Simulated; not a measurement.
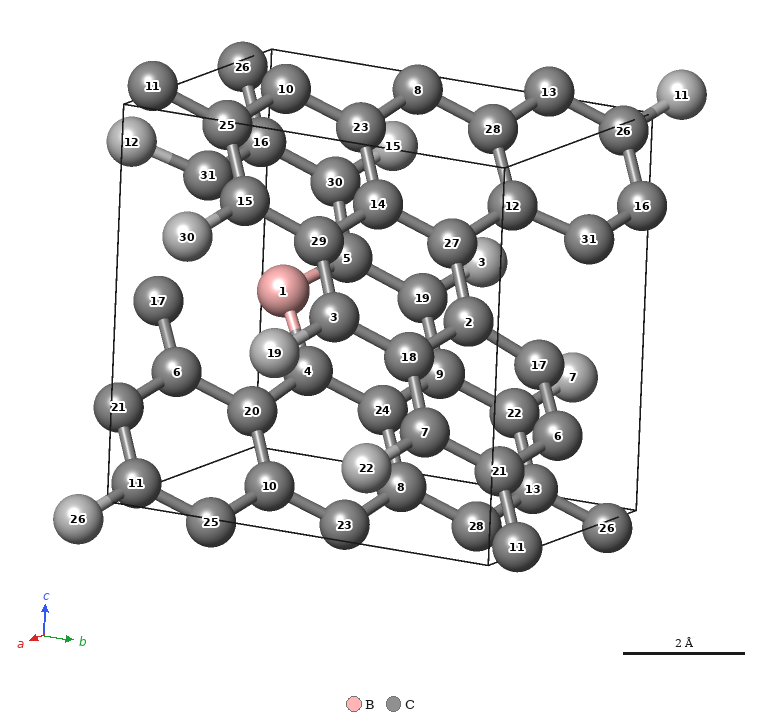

*The structure (ball-and-stick view of the cell of the calculation, seen slightly off an axis; neighbours outside the cell are drawn fainter; atoms are numbered from 1 in the order of the input).*

Near neighbours in the crystal (not all of them lie inside the picture): B has 2 C at 1.52 Å; C has 3 C at 1.39 to 1.45 Å; C has 1 B at 1.52 Å and 2 C at 1.40 to 1.44 Å; C has 2 C at 1.39 to 1.41 Å.

# Run report: BC₃₀, single-point calculation (part 1 of 2)

The run: single-point calculation of BC₃₀ (defect cell, 31 atoms in the cell). Method and program: DFT, PBE, dispersion d3bj, plane waves, PAW, spin-polarised.

The structure derives from a Materials Project entry. Some settings of this run were made unusual or wrong on purpose. Figures and captions count atoms from 1; the log counts them from 0 in places.

**Input file**
```yaml
crystal:
  lattice:
    - [5.6709571532, 0.0, -3.4026574365]
    - [-2.8677434801, -4.9298468452, -3.3594911937]
    - [-2.8677434801, 4.9298468452, -3.3594911937]
  atoms:
    - { symbol: B, position: [0.3447175086, 0.1871934868, 0.4695448261] }
    - { symbol: C, position: [0.6560507605, 0.7918625293, 0.5326284682] }
    - { symbol: C, position: [0.9136080991, 0.5391324531, 0.538631769] }
    - { symbol: C, position: [0.4278666529, 0.2912794383, 0.2964502648], spin: 0.16 }
    - { symbol: C, position: [0.1615357659, 0.2811479339, 0.5428194761], spin: 0.16 }
    - { symbol: C, position: [0.6647871329, 0.039271514, 0.2862529133] }
    - { symbol: C, position: [0.9145264202, 0.7878497635, 0.2888527645] }
    - { symbol: C, position: [0.4187087718, 0.5442164812, 0.0436863167] }
    - { symbol: C, position: [0.1675580747, 0.5375412891, 0.2925638675] }
    - { symbol: C, position: [0.6686356078, 0.2952280337, 0.0402002565] }
    - { symbol: C, position: [0.9163640993, 0.0421059123, 0.0413439568] }
    - { symbol: C, position: [0.4205548245, 0.8046407989, 0.7941720831] }
    - { symbol: C, position: [0.1682036052, 0.7922278871, 0.0439224162] }
    - { symbol: C, position: [0.6640594005, 0.5463756424, 0.7890655817] }
    - { symbol: C, position: [0.913365795, 0.2933331425, 0.7916988973] }
    - { symbol: C, position: [0.1686843795, 0.0466280311, 0.7972657677] }
    - { symbol: C, position: [0.5709989458, 0.9486603899, 0.4375267574] }
    - { symbol: C, position: [0.8282860328, 0.7061529716, 0.4536297742] }
    - { symbol: C, position: [0.0819284945, 0.4512252365, 0.457584488] }
    - { symbol: C, position: [0.587762365, 0.2114892627, 0.2043994801] }
    - { symbol: C, position: [0.8340846098, 0.9563680409, 0.2069992409] }
    - { symbol: C, position: [0.083957899, 0.7040396405, 0.2089357065] }
    - { symbol: C, position: [0.5848440115, 0.4633856581, 0.9588918686] }
    - { symbol: C, position: [0.3381429582, 0.4567592742, 0.2124573846] }
    - { symbol: C, position: [0.8336674899, 0.2093388535, 0.9585989027] }
    - { symbol: C, position: [0.0835111253, 0.9578579827, 0.9606009291] }
    - { symbol: C, position: [0.581232571, 0.7125678985, 0.7062826757] }
    - { symbol: C, position: [0.3355377501, 0.7130623125, 0.9602814429] }
    - { symbol: C, position: [0.8295673971, 0.4589788199, 0.7054608123] }
    - { symbol: C, position: [0.0782062999, 0.2101643674, 0.7114321454] }
    - { symbol: C, position: [0.3424164148, 0.9782863521, 0.726190164] }
basis:
  ecutwfc: 420
  xc_grid: 2
kpoints:
  mp_grid: { grid: [2, 2, 2], shift: [0.5, 0.5, 0.5] }
hamiltonian:
  xc: pbe
  dispersion: d3bj
scf:
  occupations: { method: gaussian, width: 0.02 }
  max_iter: 80
output:
  forces: true
  eigenvalues: true
magnetization:
  spin_polarized: true
  initial_magnetization: 15
```

Run on 4 threads of Arm Neoverse V2, 24 GiB of memory available, shared host.

Launched with:
```bash
dft run input.yaml --threads 4 --pin off --max-ram 8192MiB --backend cpu --events-out ev --progress --plain --runs-dir out
```

**Log**
```
Engine: dft, aarch64-unknown-linux-gnu
Pseudopotentials: kind: paw
Pseudopotential: B, paw, valence charge 3, recommended cutoff 420 eV (normal), B.paw
Pseudopotential: C, paw, valence charge 4, recommended cutoff 420 eV (normal), C.paw
Functional definition: PBE
  parameter kappa = 0.804
  parameter beta = 0.06672455060314922
  exchange = pbe_x(kappa = kappa, mu = beta*pi^2/3)
  correlation = pbe_c(beta = beta)
Crystal: 31 atoms, lattice volume = 284.053 Å³
Basis set: ecut = 420 eV, 5517 PW (Γ), exchange–correlation on 90×90×90 points (8 copies of the dense FFT grid, shifted against one another)
Bands: 100, of which v1, the nominal top of the filled ones, is band 62 counted from 1 (61 counted from 0)
Symmetry: 1 space group operations
Space group: P1 (ITA 1), of the structure as read, at distance tolerance 6.6e-5 Å
Magnetic group: BNS 1.1 (UNI 1), of the structure as read, at distance tolerance 6.6e-5 Å
k-points: 4 of 8 (time reversal used)
Non-local potential: B, projectors of the file, l = 0: 2, l = 1: 2, l = 2: 1
Non-local potential: C, projectors of the file, l = 0: 2, l = 1: 2, l = 2: 1
PAW form: soft (Blöchl's): semilocal exchange-correlation on the pseudo side does not see the compensation charge
PAW one-centre angular grid: B, 110 points (default); XC on 64 Gauss nodes
PAW one-centre angular grid: C, 110 points (default); XC on 64 Gauss nodes
Initial density: superposition of atomic densities (chi_scale 0.1, normalization cell, long waves kept (reshape's long-wave potential 0.11 eV rms))
Starting moments: Σ|m| = 15 μB on 31 of 31 sites
Initial wavefunctions: pseudopotential atomic-orbital guess
Functional: x = pbe(κ = 0.804, μ = 0.2195149727645171), c = pbe(β = 0.06672455060314922)
SCF iter   1: F=—  HF=-7695.248209 eV  |F-HF|=—  |Δ(HF+E_count)|=         —  Δρ=8.67e-2 (↑5.64e-2 ↓8.67e-2)  dr2=4.14e1  dr2_m=3.41e0  M=1.000 μB ∫|m|=1.250 μB  β_m=0.30  ethr=3.10e-3  ⟨swp⟩=6.0  Hψ=3500  notcnv=0  defer=16
preconditioner: auto → Resta (q_TF=auto, 2.373 Å⁻¹)  ε∞=3.2  [insulator: Δε(μ)=0.372 eV  Ē_g=16.346 eV  σ=0.020 eV  W_gap=1.00  n_scr=74 (ndim 8)  ℏωp=24.4 eV  f_vac=0.000  D(μ)=0.00/eV (n_scr^D=0)  ε∞_Penn≈3.2]
spin=Collinear: Resta preconditioning applied to the charge; magnetization (m = ρ↑ − ρ↓) channel mixes plain (no charge-response kernel on spin).
SCF iter   2: F=—  HF=-7688.549784 eV  |F-HF|=—  |Δ(HF+E_count)|=    6.70e0  Δρ=6.02e-2 (↑3.93e-2 ↓6.02e-2)  dr2=1.99e1  dr2_m=1.68e0  M=1.000 μB ∫|m|=1.197 μB  β_m=0.30  ethr=3.10e-3  ⟨swp⟩=2.5  Hψ=1429  notcnv=0  defer=234
SCF iter   3: F=—  HF=-7681.608291 eV  |F-HF|=—  |Δ(HF+E_count)|=    6.94e0  Δρ=2.06e-2 (↑1.74e-2 ↓2.06e-2)  dr2=6.12e-1  dr2_m=7.96e-1  M=1.000 μB ∫|m|=1.140 μB  β_m=0.30  ethr=3.10e-3  ⟨swp⟩=3.0  Hψ=1193  notcnv=0  defer=234
SCF iter   4: F=—  HF=-7681.849237 eV  |F-HF|=—  |Δ(HF+E_count)|=   2.41e-1  Δρ=1.32e-2 (↑1.30e-2 ↓1.32e-2)  dr2=1.56e-1  dr2_m=3.98e-1  M=1.000 μB ∫|m|=1.126 μB  β_m=0.30  ethr=4.98e-4  ⟨swp⟩=3.0  Hψ=1387  notcnv=0  defer=236
SCF iter   5: F=—  HF=-7682.058104 eV  |F-HF|=—  |Δ(HF+E_count)|=   2.09e-1  Δρ=8.98e-3 (↑8.98e-3 ↓8.92e-3)  dr2=3.52e-2  dr2_m=1.99e-1  M=1.000 μB ∫|m|=1.126 μB  β_m=0.30  ethr=1.27e-4  ⟨swp⟩=2.6  Hψ=1004  notcnv=0  defer=236
SCF iter   6: F=—  HF=-7682.163544 eV  |F-HF|=—  |Δ(HF+E_count)|=   1.05e-1  Δρ=6.52e-3 (↑6.52e-3 ↓6.05e-3)  dr2=1.13e-2  dr2_m=1.00e-1  M=1.000 μB ∫|m|=1.133 μB  β_m=0.30  ethr=2.86e-5  ⟨swp⟩=2.2  Hψ=1126  notcnv=0  defer=236
SCF iter   7: F=—  HF=-7682.204194 eV  |F-HF|=—  |Δ(HF+E_count)|=   4.07e-2  Δρ=4.51e-3 (↑4.38e-3 ↓4.51e-3)  dr2=1.44e-3  dr2_m=5.11e-2  M=1.000 μB ∫|m|=1.146 μB  β_m=0.30  ethr=9.19e-6  ⟨swp⟩=2.0  Hψ=1084  notcnv=0  defer=236
Mixer restart at iter 7: flushing history
spin-set hold released at iteration 7 (site moments contracting): the magnetisation degrees of freedom join the quasi-Newton model from the next iteration; the mixer history was flushed
SCF iter   8: F=—  HF=-7682.225955 eV  |F-HF|=—  |Δ(HF+E_count)|=   2.18e-2  Δρ=3.24e-3 (↑3.14e-3 ↓3.24e-3)  dr2=7.99e-4  dr2_m=2.63e-2  M=1.000 μB ∫|m|=1.159 μB  β_m=0.65  ethr=1.17e-6  ⟨swp⟩=2.0  Hψ=911  notcnv=0  defer=236
SCF iter   9: F=—  HF=-7682.250622 eV  |F-HF|=—  |Δ(HF+E_count)|=   2.47e-2  Δρ=3.85e-4 (↑3.45e-4 ↓3.85e-4)  dr2=1.19e-4  dr2_m=3.23e-4  M=1.000 μB ∫|m|=1.214 μB  β_m=0.82  ethr=6.50e-7  ⟨swp⟩=3.2  Hψ=1425  notcnv=0  defer=236
SCF iter  10: F=—  HF=-7682.251213 eV  |F-HF|=—  |Δ(HF+E_count)|=   5.91e-4  Δρ=2.96e-4 (↑2.96e-4 ↓1.16e-4)  dr2=3.34e-4  dr2_m=8.83e-5  M=1.000 μB ∫|m|=1.234 μB  β_m=0.84  ethr=9.70e-8  ⟨swp⟩=3.0  Hψ=1178  notcnv=0  defer=236
SCF iter  11: F=—  HF=-7682.251292 eV  |F-HF|=—  |Δ(HF+E_count)|=   7.96e-5  Δρ=9.29e-5 (↑4.32e-5 ↓9.29e-5)  dr2=6.69e-5  dr2_m=5.14e-6  M=1.000 μB ∫|m|=1.246 μB  β_m=0.72  ethr=9.70e-8  ⟨swp⟩=2.5  Hψ=1037  notcnv=0  defer=236
SCF iter  12: F=—  HF=-7682.251171 eV  |F-HF|=—  |Δ(HF+E_count)|=   1.21e-4  Δρ=2.79e-5 (↑2.79e-5 ↓2.48e-5)  dr2=7.77e-7  dr2_m=1.65e-6  M=1.000 μB ∫|m|=1.250 μB  β_m=0.79  ethr=5.44e-8  ⟨swp⟩=2.1  Hψ=949  notcnv=0  defer=236
SCF iter  13: F=—  HF=-7682.251175 eV  |F-HF|=—  |Δ(HF+E_count)|=   3.40e-6  Δρ=1.31e-5 (↑1.31e-5 ↓1.25e-5)  dr2=1.05e-7  dr2_m=4.06e-7  M=1.000 μB ∫|m|=1.252 μB  β_m=0.89  ethr=6.32e-10  ⟨swp⟩=3.4  Hψ=1318  notcnv=0  defer=236
SCF iter  14: F=—  HF=-7682.251176 eV  |F-HF|=—  |Δ(HF+E_count)|=   1.10e-6  Δρ=4.45e-6 (↑4.19e-6 ↓4.45e-6)  dr2=1.33e-7  dr2_m=3.06e-8  M=1.000 μB ∫|m|=1.254 μB  β_m=0.82  ethr=8.13e-11  ⟨swp⟩=20.9  Hψ=6590  notcnv=0
SCF iter  15: F=—  HF=-7682.251176 eV  |F-HF|=—  |Δ(HF+E_count)|=   3.17e-8  Δρ=1.66e-6 (↑1.66e-6 ↓1.38e-6)  dr2=2.25e-9  dr2_m=5.64e-9  M=1.000 μB ∫|m|=1.254 μB  β_m=0.91  ethr=8.13e-11  ⟨swp⟩=2.0  Hψ=2276  notcnv=0
SCF iter  16: F=—  HF=-7682.251176 eV  |F-HF|=—  |Δ(HF+E_count)|=   1.22e-8  Δρ=7.55e-7 (↑5.29e-7 ↓7.55e-7)  dr2=1.67e-9  dr2_m=8.23e-10  M=1.000 μB ∫|m|=1.254 μB  β_m=0.96  ethr=1.83e-12  ⟨swp⟩=3.0  Hψ=1768  notcnv=0
SCF iter  17: F=-7682.251176 eV  HF=-7682.251176 eV  |F-HF|=7.29e-10  |Δ(HF+E_count)|=   1.52e-9  Δρ=4.57e-7 (↑4.57e-7 ↓2.30e-7)  dr2=1.12e-9  dr2_m=1.69e-10  M=1.000 μB ∫|m|=1.254 μB  ethr=1.35e-12  ⟨swp⟩=3.0  Hψ=1456  notcnv=0
SCF 1 converged in 17 iterations: F = -7682.251176 eV  dr2 = 1.12e-9
  greatest PAW one-centre occupation: 0.694 electrons in one spin orbital (limit 2), on the C atom at site 30 (counted from 0), in its partial waves of l = 0
```

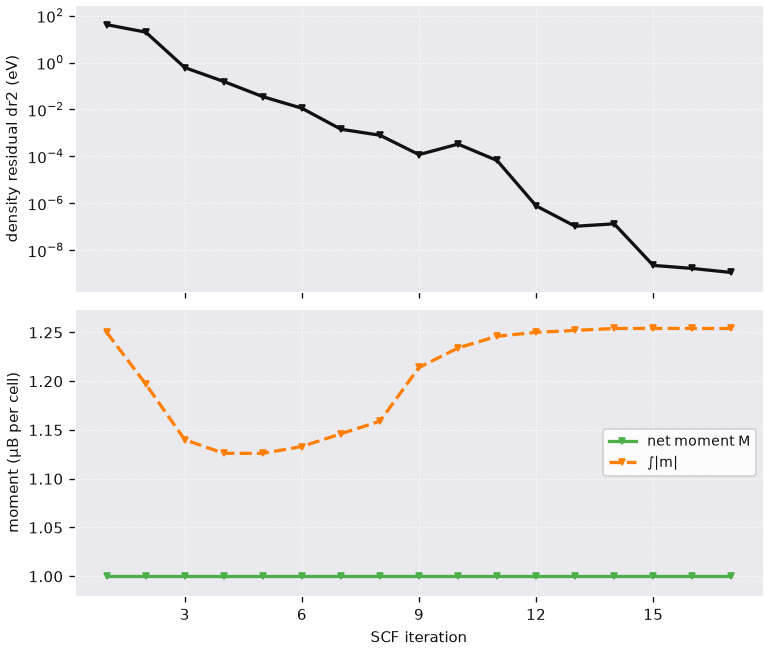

*Convergence of the self-consistent field: density residual dr2 and magnetic moment against the SCF iteration.*

The residual comes down, with one marked jump up, by a factor of about 3, at step 10. The net moment stays at 1.0 μB per cell.

```
SCF converged after 17 iterations
Magnetization: 1.0000 μB (62.0000 up, 61.0000 down)
Absolute magnetization: 1.2573 μB (∫|ρ↑−ρ↓|, with the PAW one-centre terms)
Spin contamination: 0.0131 ħ² per cell (⟨S²⟩ above its minimum at these occupations)
```
